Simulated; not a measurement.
## Single-point calculation, with input and output: Si12C13O (part 2 of 2)

Continued. System: Si12C13O (slab, 26 atoms in the cell). Method: DFT PBE, scalar-relativistic, plane waves, PAW, PAW set soft_1, no spin polarisation; cutoff 420 eV, 6×6×1 k-mesh, Gaussian smearing of 0.05 eV. The structure derives from an entry of the Crystallography Open Database.

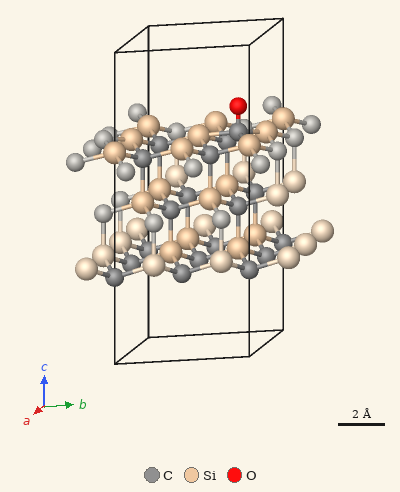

Fig. 1: The input geometry (ball-and-stick view of the cell of the calculation, with the vacuum cut short, seen slightly off an axis; neighbours outside the cell are drawn fainter). An atom can appear more than once, as a periodic image.

Output, continued
```
SCF iter   1: F=—  HF=-11466.462081 eV  |F-HF|=—  |Δ(HF+E_count)|=         —  Δρ=8.94e-2  dr2=2.04e2  ethr=3.10e-3  p=-0.000 e·Å  D=-2.77e-8 V/Å  ΔV_dip=0.00 eV  dr2_dipole=5.77e1  V_vac-E_F(+/−)=8.08/8.08 eV  ⟨swp⟩=8.9  Hψ=3371  notcnv=0  defer=81
efield: sawtooth ramp at fractional position 0.7983 (placed from the atoms, in the widest stretch of the axis that holds none; the zero of the levels goes with the place), width 0.0400; the density the first Hamiltonian is built on has a dipole p = -0.000 e·Å; the dipole correction subtracts the counter field D = -2.77e-8 V/Å, which shifts the + side's vacuum level by +0.00 eV against the − side's; the planar-averaged density in the ramp window peaks in size at 8.7e-8 e/Å³
preconditioner: auto → Resta (q_TF=auto, 1.954 Å⁻¹)  ε∞=2.3  [insulator: Δε(μ)=0.931 eV  Ē_g=11.934 eV  σ=0.050 eV  W_gap=1.00  n_scr=80 (ndim 8)  ℏωp=13.5 eV  f_vac=0.579  D(μ)=0.00/eV (n_scr^D=0)  ε∞_Penn≈2.3  vacuum switching on, ρ_ref=1.0e-2 e/Å³]
SCF iter   2: F=—  HF=-11829.444342 eV  |F-HF|=—  |Δ(HF+E_count)|=    3.63e2  Δρ=1.98e-1  dr2=1.15e4  ethr=3.10e-3  p=5.050 e·Å  D=1.17e0 V/Å  ΔV_dip=-27.51 eV  dr2_dipole=8.50e3  V_vac-E_F(+/−)=-5.06/22.45 eV  ⟨swp⟩=26.0  Hψ=8674  notcnv=0  defer=155  recentre
preconditioner: auto → LDOS  [metal: Δε(μ)=0.015 eV  Ē_g=14.158 eV  σ=0.050 eV  W_gap=0.17  n_scr=80 (ndim 8)  ℏωp=13.1 eV  f_vac=0.588  D(μ)=14.62/eV (n_scr^D=78)  β→1.0]
SCF iter   3: F=—  HF=-11457.433451 eV  |F-HF|=—  |Δ(HF+E_count)|=    3.72e2  Δρ=7.48e-2  dr2=1.66e2  ethr=3.10e-3  p=0.104 e·Å  D=2.39e-2 V/Å  ΔV_dip=-0.57 eV  dr2_dipole=5.04e1  V_vac-E_F(+/−)=7.74/8.31 eV  ⟨swp⟩=10.7  Hψ=4419  notcnv=0  defer=133
SCF iter   4: F=—  HF=-11449.181921 eV  |F-HF|=—  |Δ(HF+E_count)|=    8.25e0  Δρ=6.60e-2  dr2=5.09e1  ethr=3.10e-3  p=0.259 e·Å  D=5.97e-2 V/Å  ΔV_dip=-1.41 eV  dr2_dipole=7.90e-1  V_vac-E_F(+/−)=7.64/9.05 eV  ⟨swp⟩=6.1  Hψ=1149  notcnv=0  defer=138
SCF iter   5: F=—  HF=-11447.418506 eV  |F-HF|=—  |Δ(HF+E_count)|=    1.76e0  Δρ=5.93e-2  dr2=4.01e2  ethr=3.10e-3  p=1.071 e·Å  D=2.47e-1 V/Å  ΔV_dip=-5.83 eV  dr2_dipole=1.69e2  V_vac-E_F(+/−)=3.17/8.99 eV  ⟨swp⟩=7.1  Hψ=1489  notcnv=0  defer=132  recentre
SCF iter   6: F=—  HF=-11447.255907 eV  |F-HF|=—  |Δ(HF+E_count)|=   1.63e-1  Δρ=4.20e-2  dr2=1.33e2  ethr=3.10e-3  p=1.042 e·Å  D=2.40e-1 V/Å  ΔV_dip=-5.68 eV  dr2_dipole=4.47e1  V_vac-E_F(+/−)=0.64/6.28 eV  ⟨swp⟩=7.1  Hψ=1484  notcnv=0  defer=131
SCF iter   7: F=—  HF=-11444.970007 eV  |F-HF|=—  |Δ(HF+E_count)|=    2.29e0  Δρ=3.04e-2  dr2=1.50e2  ethr=3.10e-3  p=1.487 e·Å  D=3.43e-1 V/Å  ΔV_dip=-8.10 eV  dr2_dipole=1.24e1  V_vac-E_F(+/−)=-2.30/5.75 eV  ⟨swp⟩=5.9  Hψ=1186  notcnv=0  defer=134
SCF iter   8: F=—  HF=-11445.708487 eV  |F-HF|=—  |Δ(HF+E_count)|=   7.38e-1  Δρ=3.99e-2  dr2=1.27e2  ethr=3.10e-3  p=0.925 e·Å  D=2.13e-1 V/Å  ΔV_dip=-5.04 eV  dr2_dipole=4.12e1  V_vac-E_F(+/−)=-0.55/4.49 eV  ⟨swp⟩=4.4  Hψ=968  notcnv=0  defer=137
SCF iter   9: F=—  HF=-11438.948317 eV  |F-HF|=—  |Δ(HF+E_count)|=    6.76e0  Δρ=1.80e-2  dr2=3.38e1  ethr=3.10e-3  p=1.071 e·Å  D=2.47e-1 V/Å  ΔV_dip=-5.83 eV  dr2_dipole=1.06e1  V_vac-E_F(+/−)=0.54/6.37 eV  ⟨swp⟩=5.1  Hψ=1058  notcnv=0  defer=128
SCF iter  10: F=—  HF=-11439.468634 eV  |F-HF|=—  |Δ(HF+E_count)|=   5.20e-1  Δρ=2.49e-2  dr2=7.89e1  ethr=3.10e-3  p=1.132 e·Å  D=2.61e-1 V/Å  ΔV_dip=-6.17 eV  dr2_dipole=3.79e1  V_vac-E_F(+/−)=0.72/6.86 eV  ⟨swp⟩=4.4  Hψ=817  notcnv=0  defer=127  recentre
SCF iter  11: F=—  HF=-11438.679050 eV  |F-HF|=—  |Δ(HF+E_count)|=   7.90e-1  Δρ=1.53e-2  dr2=2.55e1  ethr=3.10e-3  p=1.104 e·Å  D=2.55e-1 V/Å  ΔV_dip=-6.01 eV  dr2_dipole=8.20e0  V_vac-E_F(+/−)=0.30/6.28 eV  ⟨swp⟩=4.3  Hψ=751  notcnv=0  defer=122
SCF iter  12: F=—  HF=-11438.520524 eV  |F-HF|=—  |Δ(HF+E_count)|=   1.59e-1  Δρ=1.28e-2  dr2=2.52e1  ethr=3.10e-3  p=0.971 e·Å  D=2.24e-1 V/Å  ΔV_dip=-5.29 eV  dr2_dipole=1.25e1  V_vac-E_F(+/−)=1.37/6.63 eV  ⟨swp⟩=5.0  Hψ=889  notcnv=0  defer=125
SCF iter  13: F=—  HF=-11438.192418 eV  |F-HF|=—  |Δ(HF+E_count)|=   3.28e-1  Δρ=4.23e-3  dr2=2.75e0  ethr=3.10e-3  p=0.895 e·Å  D=2.06e-1 V/Å  ΔV_dip=-4.87 eV  dr2_dipole=1.71e0  V_vac-E_F(+/−)=1.74/6.59 eV  ⟨swp⟩=1.0  Hψ=486  notcnv=0  defer=125
SCF iter  14: F=—  HF=-11438.164566 eV  |F-HF|=—  |Δ(HF+E_count)|=   2.79e-2  Δρ=3.38e-3  dr2=1.57e0  ethr=2.60e-3  p=0.856 e·Å  D=1.97e-1 V/Å  ΔV_dip=-4.66 eV  dr2_dipole=1.06e0  V_vac-E_F(+/−)=1.94/6.57 eV  ⟨swp⟩=3.0  Hψ=816  notcnv=0  defer=121
SCF iter  15: F=—  HF=-11438.144344 eV  |F-HF|=—  |Δ(HF+E_count)|=   2.02e-2  Δρ=2.69e-3  dr2=9.73e-1  ethr=1.48e-3  p=0.811 e·Å  D=1.87e-1 V/Å  ΔV_dip=-4.41 eV  dr2_dipole=6.96e-1  V_vac-E_F(+/−)=2.19/6.58 eV  ⟨swp⟩=2.1  Hψ=436  notcnv=0  defer=123
SCF iter  16: F=—  HF=-11438.103663 eV  |F-HF|=—  |Δ(HF+E_count)|=   4.07e-2  Δρ=1.89e-3  dr2=4.29e-1  ethr=9.18e-4  p=0.696 e·Å  D=1.61e-1 V/Å  ΔV_dip=-3.79 eV  dr2_dipole=3.09e-1  V_vac-E_F(+/−)=2.82/6.59 eV  ⟨swp⟩=3.3  Hψ=608  notcnv=0  defer=125
SCF iter  17: F=—  HF=-11438.068458 eV  |F-HF|=—  |Δ(HF+E_count)|=   3.52e-2  Δρ=5.70e-4  dr2=3.87e-3  ethr=4.05e-4  p=0.450 e·Å  D=1.04e-1 V/Å  ΔV_dip=-2.45 eV  dr2_dipole=9.28e-4  V_vac-E_F(+/−)=4.17/6.61 eV  ⟨swp⟩=2.7  Hψ=590  notcnv=0  defer=127
SCF iter  18: F=—  HF=-11438.068380 eV  |F-HF|=—  |Δ(HF+E_count)|=   7.74e-5  Δρ=1.92e-4  dr2=1.52e-3  ethr=3.65e-6  p=0.435 e·Å  D=1.00e-1 V/Å  ΔV_dip=-2.37 eV  dr2_dipole=3.56e-4  V_vac-E_F(+/−)=4.25/6.61 eV  ⟨swp⟩=3.1  Hψ=831  notcnv=0  defer=127
SCF iter  19: F=—  HF=-11438.068352 eV  |F-HF|=—  |Δ(HF+E_count)|=   2.83e-5  Δρ=1.00e-4  dr2=1.63e-4  ethr=1.43e-6  p=0.434 e·Å  D=1.00e-1 V/Å  ΔV_dip=-2.36 eV  dr2_dipole=8.14e-10  V_vac-E_F(+/−)=4.25/6.61 eV  ⟨swp⟩=1.4  Hψ=433  notcnv=0  defer=126
SCF iter  20: F=—  HF=-11438.068342 eV  |F-HF|=—  |Δ(HF+E_count)|=   1.06e-5  Δρ=4.57e-5  dr2=2.73e-5  ethr=1.54e-7  p=0.434 e·Å  D=1.00e-1 V/Å  ΔV_dip=-2.36 eV  dr2_dipole=1.19e-6  V_vac-E_F(+/−)=4.24/6.61 eV  ⟨swp⟩=2.1  Hψ=708  notcnv=0  defer=126
SCF iter  21: F=—  HF=-11438.067999 eV  |F-HF|=—  |Δ(HF+E_count)|=   3.42e-4  Δρ=1.64e-5  dr2=3.14e-6  ethr=2.57e-8  p=0.434 e·Å  D=1.00e-1 V/Å  ΔV_dip=-2.36 eV  dr2_dipole=4.76e-8  V_vac-E_F(+/−)=4.24/6.61 eV  ⟨swp⟩=2.7  Hψ=894  notcnv=0  defer=126
SCF iter  22: F=—  HF=-11438.068001 eV  |F-HF|=—  |Δ(HF+E_count)|=   1.04e-6  Δρ=7.02e-6  dr2=6.90e-7  ethr=2.96e-9  p=0.434 e·Å  D=1.00e-1 V/Å  ΔV_dip=-2.36 eV  dr2_dipole=3.78e-9  V_vac-E_F(+/−)=4.24/6.61 eV  ⟨swp⟩=2.1  Hψ=749  notcnv=0  defer=126
SCF iter  23: F=-11438.068001 eV  HF=-11438.068001 eV  |F-HF|=4.67e-9  |Δ(HF+E_count)|=   1.85e-7  Δρ=2.13e-6  dr2=9.08e-8  ethr=9.43e-11  p=0.434 e·Å  D=1.00e-1 V/Å  ΔV_dip=-2.36 eV  dr2_dipole=1.97e-8  V_vac-E_F(+/−)=4.24/6.61 eV  ⟨swp⟩=39.7  Hψ=8580  notcnv=0
SCF 1 converged in 23 iterations: F = -11438.068001 eV  dr2 = 9.08e-8
  greatest PAW one-centre occupation: 0.889 electrons in one spin orbital (limit 2), on the O atom at site 25 (counted from 0), in its partial waves of l = 0
WARN: The input density's exchange-correlation potential varies sharply where the density is thin. Do not read a vacuum level from v_tot or v_xc, or from such a field of the output density. On a cell that repeats whose density bears no net charge and no dipole along the vacuum's axis use v_es (v_loc + v_h of the components); under efield.dipole_correction with no amplitude use v_es + v_field, which holds any external_charges[].barrier, or the levels of the report's work_function block, which leave it out; under a non-zero efield.amplitude the vacuum is tilted and has no level; on a cell that repeats and bears such a dipole with no correction it is tilted too, and efield.dipole_correction with no amplitude gives each side of its ramp a level where efield: is served; in a cell that repeats whose density bears a net charge (total_charge, or a fill off its count) it is curved and has none; of a slab under crystal.periodic whose density bears no net charge use v_es, which has a level on each side, short of where the two are joined; of another it falls or rises all the way out and has none; of a slab beside external_charges read slab_vacuum_level instead, which it has where they leave it neutral. The grid or the basis barely resolves most such structure, and the values can differ between equally converged runs; as a rule a tighter scf.convergence.dr2_threshold does not remove it. Where the density itself ripples (under the LDA too) a higher basis.ecutwfc lessens it. The files hold the spikes' plane waves up to the density's cutoff. Files: v_tot and the like, and their columns of v_z.tsv (output.write_potential); v_xc and the like, and their columns of v_comp_z.tsv (output.write_potential_components); where files of the output density stand in their place, no point of their own thin density is over the threshold below, and this is of outcome.potential() and, of a run that writes arrays (npy), the arrays of these names. Measured: with its Gaussian average of σ = 0.25 Å subtracted twice, the exchange-correlation potential is over 0.1 eV at 17 of the grid points where the equally averaged density (valence and model cores) is under 1e-3 e/Å³, and 0.107 eV at the most among them, at an averaged density of 4.0e-8 e/Å³. See output.write_potential in the manual, Limitations
SCF converged after 23 iterations
Free energy (F): -11438.068001 eV
Harris-Foulkes:  -11438.068001 eV  (|F-HF|=4.67e-9)
Internal energy: -11438.051199 eV  (E = F + TS)
E sigma→0 (E₀):  -11438.059600 eV
Entropy (-TS):   -0.016802 eV (-0.646 meV/atom)
Fermi energy:    -0.036911 eV
Dipole field:    D = 0.099989 V/Å  (p = 0.433459 e·Å, saw-weighted, corrected)
Work function:   Φ+ = 4.2445 eV   Φ− = 6.6055 eV
Levels:          The Fermi level and band energies are counted from a zero that moves with the ramp; work functions are not
--- Per-component energies (eV) ---
  E_band       = -764.643302
  E_kinetic    = 1836.641370
  E_local      = -54656.854807  (includes V_loc(G=0)·N_el)
  E_nonlocal   = 631.920003
  E_hartree    = 26509.505839
  E_xc         = -1375.031443
  E_vxc        = -1437.494297  (∫ρ·V_xc dr)
  E_paw        = -7600.323138  (= ΣΔE_a)
  E_vpaw       = -161.443509  (= ΣTr[D̂ρ^β])
  E_aug_tail   = 0.001423  (compensation charges beyond the density's cutoff)
  E_efield     = 0.021671  (sawtooth field / dipole correction)
  E_vefield    = 3.580294  (∫n·V_field dr)
  E_ewald      = 23216.067885
  E_smearing   = -0.016802  (= −TS)
  E_closure    = 0.000000  (closes the sum)
  Σ components = -11438.068001   (vs F -11438.068001, Δ=0.00e0)
--- Forces (eV/Å), atoms counted from 1 ---
  atom   1  C      0.03242670     0.01872157     2.52703852
  atom   2  C      0.00000000     0.00000000     2.55425979
  atom   3  C     -0.03242670     0.01872157     2.52703852
  atom   4  C      0.00000000    -0.03744313     2.52703852
  atom   5  Si    -0.00892367     0.00515208    -3.43236858
  atom   6  Si    -0.00000000    -0.01030417    -3.43236858
  atom   7  Si     0.00892367     0.00515208    -3.43236858
  atom   8  Si    -0.00000000    -0.00000000    -3.54906174
  atom   9  C     -0.03483457     0.02011175     1.10377750
  atom  10  C      0.00000000    -0.04022350     1.10377750
  atom  11  C      0.03483457     0.02011175     1.10377750
  atom  12  C      0.00000000     0.00000000     0.87563613
  atom  13  Si     0.00000000    -0.00000000    -0.20211399
  atom  14  Si     0.05622668     0.03246249     0.05063837
  atom  15  Si     0.00000000    -0.06492498     0.05063837
  atom  16  Si    -0.05622668     0.03246249     0.05063837
  atom  17  C      0.00000000    -0.00000000     0.16157946
  atom  18  C     -1.30126823    -0.75128756    -1.54240520
  atom  19  C     -0.00000000     1.50257512    -1.54240520
  atom  20  C      1.30126823    -0.75128756    -1.54240520
  atom  21  Si     3.98628746     2.30148414    -1.64464051
  atom  22  Si     0.00000000     0.00000000     1.02483709
  atom  23  Si    -3.98628746     2.30148414    -1.64464051
  atom  24  Si    -0.00000000    -4.60296827    -1.64464051
  atom  25  C     -0.00000000    -0.00000000    -3.41584328
  atom  26  O      0.00000000    -0.00000000    11.36489844
  max |Σ_I F_I| component: 3.12e-4 eV/Å
--- Band table (eV; the first three rows and the last of 7) ---
  k-point 0: bands = ["-25.9454", "-17.2671", "-15.4082", "-14.6960", "-14.6960", "-13.8329", "-12.7933", "-12.6238", "-12.6238", "-12.4608", "-12.1136", "-10.8347", "-10.8347", "-10.2778", "-10.2174", "-10.2174", "-9.4358", "-9.4358", "-9.1428", "-8.6997", "-8.2950", "-7.9231", "-7.9231", "-7.3110", "-7.2275", "-7.2275", "-5.2144", "-5.2144", "-5.1564", "-5.0976", "-5.0035", "-4.6940", "-4.6940", "-3.9248", "-3.7417", "-3.7417", "-3.6717", "-3.6717", "-3.5977", "-3.3622", "-3.3622", "-2.6357", "-1.9820", "-1.9820", "-1.4727", "-1.4727", "-1.4696", "-1.0271", "-0.3888", "-0.3888", "-0.2769", "-0.1111", "-0.1111", "-0.0078", "0.0581", "0.0581", "0.4879", "0.7653", "0.7653", "1.3762", "1.3762", "2.0644", "2.6509", "2.6509", "3.4715", "3.9295", "3.9295", "3.9481", "4.0281", "4.7311", "5.0141", "5.1391", "5.2904", "5.2904", "6.0281", "6.0281", "6.0471", "6.0825", "6.0825"]
  k-point 1: bands = ["-25.9451", "-17.1836", "-15.3547", "-14.9361", "-14.7337", "-13.8429", "-12.9642", "-12.7043", "-12.6530", "-12.5078", "-11.9723", "-10.7526", "-10.7408", "-10.3355", "-10.1504", "-10.1245", "-9.3674", "-9.2947", "-9.0435", "-8.5793", "-8.2285", "-7.9002", "-7.7990", "-7.0587", "-7.0203", "-6.7164", "-5.8154", "-5.5047", "-5.2044", "-5.0832", "-5.0708", "-4.8757", "-4.7246", "-4.1603", "-4.0788", "-3.9265", "-3.7152", "-3.6896", "-3.5883", "-3.5750", "-3.4586", "-2.5774", "-2.1281", "-2.1203", "-1.8905", "-1.8824", "-1.3899", "-0.9259", "-0.5294", "-0.4559", "-0.3511", "-0.2915", "-0.0721", "0.0196", "0.0486", "0.1759", "0.5442", "0.8223", "1.0287", "1.4886", "1.7821", "2.4029", "2.9035", "3.1283", "3.8196", "4.0870", "4.1295", "4.1327", "4.2487", "4.9519", "5.0814", "5.2507", "5.4021", "5.4929", "5.7070", "5.8619", "6.0160", "6.2802", "6.3232"]
  k-point 2: bands = ["-25.9444", "-16.9611", "-15.6100", "-14.8981", "-14.8042", "-14.0309", "-13.5539", "-12.7162", "-12.5942", "-12.3708", "-11.6396", "-11.1150", "-10.5345", "-10.3919", "-10.1469", "-10.0744", "-9.0078", "-8.8720", "-8.5100", "-8.1364", "-7.9119", "-7.8919", "-7.4052", "-6.6787", "-6.6385", "-6.4993", "-6.1228", "-6.1225", "-5.5277", "-5.1238", "-5.1098", "-4.9474", "-4.8946", "-4.8180", "-4.5249", "-4.5100", "-3.9571", "-3.8769", "-3.6708", "-3.5959", "-3.4990", "-3.2920", "-2.6376", "-2.6098", "-2.4931", "-1.7528", "-1.3452", "-1.1550", "-0.5629", "-0.4400", "-0.4020", "-0.2304", "-0.2275", "0.0124", "0.1462", "0.2911", "0.5197", "0.7653", "1.3519", "2.0998", "2.7773", "2.9660", "3.4854", "3.9228", "3.9292", "4.3357", "4.4775", "4.5559", "4.6757", "5.0198", "5.1504", "5.5190", "5.6036", "5.6173", "5.8306", "5.9609", "6.1107", "6.2026", "6.3673"]
  k-point 6: bands = ["-25.9440", "-16.7079", "-15.6511", "-15.5420", "-14.1259", "-14.1175", "-14.0279", "-13.3751", "-11.9813", "-11.7233", "-11.5579", "-11.4592", "-11.1663", "-10.5745", "-10.2150", "-9.6451", "-8.4418", "-8.4415", "-8.3694", "-7.7336", "-7.6488", "-7.3585", "-6.9934", "-6.9133", "-6.7264", "-6.6081", "-6.1515", "-5.7953", "-5.6481", "-5.5918", "-5.3434", "-5.2437", "-5.0085", "-4.9707", "-4.6350", "-4.5822", "-4.4961", "-3.9066", "-3.8612", "-3.7561", "-3.6979", "-3.2951", "-3.0698", "-3.0551", "-3.0411", "-1.7859", "-1.7742", "-1.7716", "-0.5710", "-0.2991", "-0.1452", "-0.1172", "-0.0455", "-0.0340", "0.3263", "0.4311", "0.5305", "0.9576", "1.0622", "3.3856", "3.4732", "3.6299", "3.6667", "3.6896", "4.2506", "4.6662", "4.7170", "4.8981", "5.0255", "5.1700", "5.4481", "5.7837", "5.8367", "5.9005", "6.0147", "6.2626", "6.4959", "6.5394", "6.6540"]
```

Results in brief

| quantity | value |
| --- | --- |
| outcome | converged |
| electrons treated | 106 |
| free energy | −11438.0680 eV |
| vacuum level above the Fermi level, top face | 4.24 eV |
| vacuum level above the Fermi level, bottom face | 6.61 eV |
| Fermi energy | −0.037 eV |
| gap on the k-point mesh | 0.01 eV |
| work function (upper face) | 4.24 eV |
| largest force (length of the vector) | 11.365 eV/Å |
| hardware | 2 threads of Arm Neoverse V2, 24 GiB of memory available, shared host |
| wall time | 53 s (CPU time 1.8 min) |
| peak memory | 1.2 GiB |

Notes on the run: the exchange-correlation potential is rough where the density is thin.
